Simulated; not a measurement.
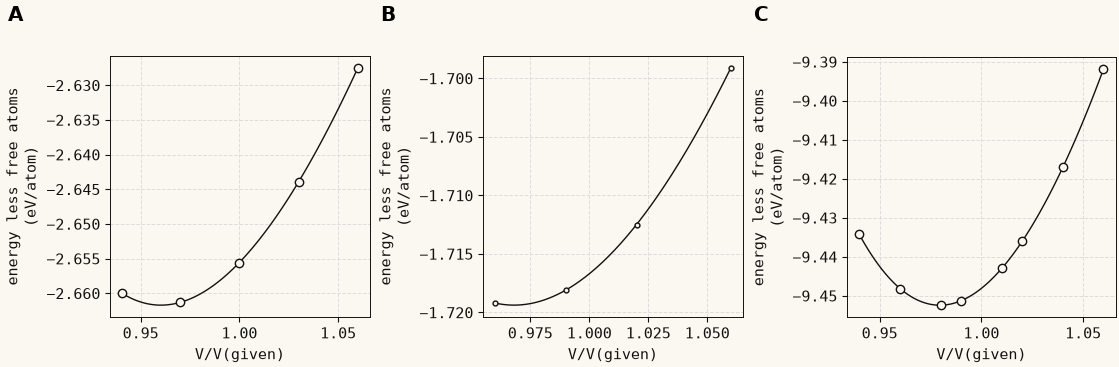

Each panel shows the energy less free atoms against V/V(given) for one of these solids: AgI, Fm-3m (No. 225), 27.9 Å³/atom; Mg, P6_3/mmc (No. 194), 23.2 Å³/atom; TiRu, Pm-3m (No. 221), 14.4 Å³/atom.

Method: periodic Kohn-Sham DFT of a crystal at fixed atoms, scaled to the stated factor times the given cell; pressure positive in compression, energy less spherical unpolarised free atoms. Level: PBEsol.

Which panel belongs to which solid?

A is AgI (energy less free atoms from −2.6613 eV/atom to −2.6275 eV/atom, V0 26.8 Å³/atom, B0 46.8 GPa); B is Mg (energy less free atoms from −1.7192 eV/atom to −1.6991 eV/atom); C is TiRu (energy less free atoms from −9.4524 eV/atom to −9.3919 eV/atom, V0 14.13 Å³/atom, B0 234 GPa).

For AgI, limits of the calculation: no spin-orbit coupling on heavy atoms; small gap, it may come from the mesh.

For Mg, limits of the calculation: the atomic fractions, and in a volume scan the shape, are frozen while scaling, which makes layered, chain and framework solids too stiff.

Cost: 17 timed runs behind this (inputs of 2 atoms) took 4.7 to 34 s of wall time each (median 18 s), on one thread of Arm Neoverse V2. Launch command: `dft run input.yaml --threads 1 --pin off --max-ram 3072MiB --backend cpu --events-out ev --progress --plain --runs-dir out`. The hosts were shared with other jobs. The program was a development build.
